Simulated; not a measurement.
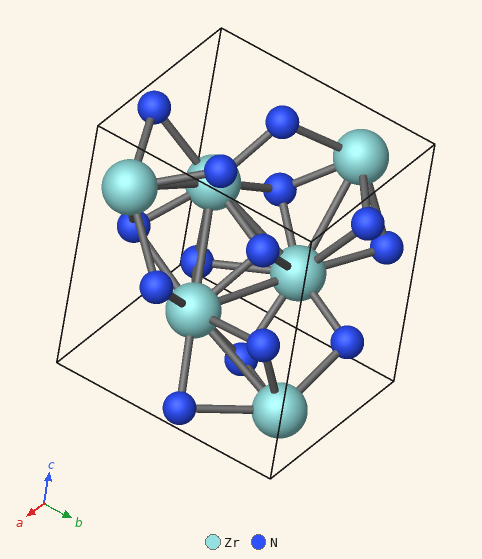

An orthographic ball-and-stick view of the structure, from a general direction. The simulation cell is drawn as a box.

Full input:
```yaml
crystal:
  lattice:
    - [-3.3878930479, 3.3878930479, 3.3878930479]
    - [3.3878930479, -3.3878930479, 3.3878930479]
    - [3.3878930479, 3.3878930479, -3.3878930479]
  atoms:
    - { symbol: Zr, position: [0.875, 0.125, 0.75] }
    - { symbol: Zr, position: [0.375, 0.25, 0.625] }
    - { symbol: Zr, position: [0.125, 0.75, 0.875] }
    - { symbol: Zr, position: [0.75, 0.875, 0.125] }
    - { symbol: Zr, position: [0.25, 0.625, 0.375] }
    - { symbol: Zr, position: [0.625, 0.375, 0.25] }
    - { symbol: "N", position: [0.6295710601, 0.6295710601, 0.6295710601] }
    - { symbol: "N", position: [0.5, 0.0, 0.3704289399] }
    - { symbol: "N", position: [0.0, 0.3704289399, 0.5] }
    - { symbol: "N", position: [0.3704289399, 0.5, 0.0] }
    - { symbol: "N", position: [0.0, 0.8704289399, 0.5] }
    - { symbol: "N", position: [0.8704289399, 0.5, 0.0] }
    - { symbol: "N", position: [0.1295710601, 0.1295710601, 0.1295710601] }
    - { symbol: "N", position: [0.5, 0.0, 0.8704289399] }
kpoints:
  mp_grid: { grid: [4, 4, 4] }
  band_path:
    path:
      - [0.0, 0.0, 0.0]
      - [0.5, -0.5, 0.5]
      - [0.0, 0.0, 0.5]
      - [0.25, 0.25, 0.25]
    npoints: 1
hamiltonian:
  xc: pbe0
scf:
  occupations: { method: fixed }
  n_extra_bands: 7
output:
  forces: true
  stress: true
  eigenvalues: true
  write_density: true
  write_potential: true
  elf: true
  volumetric_format: npy
```

The calculation used an electronic-structure code, DFT, PBE0, plane waves, PAW, with E_cut = 420 eV, k-points on a 4×4×4 grid, no spin polarisation.

**How large a gap does the method give, if there is one?**

A semiconductor at this level, with a gap of 2.26 eV, direct.

**How far is the cell from zero pressure?**

The computed pressure is -3.8 GPa (stretched: it would shrink).

The structure was taken from a structure listed in the Materials Project. Earlier steps of the study, as a rule a relaxation of our own, may have changed the cell and positions, so they can lie some per cent off the listed ones. The program was used for an electronic-structure calculation on it.

Cost: the PBE0 single point behind this (14 atoms in its input) took 91 s (wall time) on one NVIDIA H100 GPU, with 2 threads of AMD EPYC 7R13 (Zen 3). The host was shared, and the program was a development build.
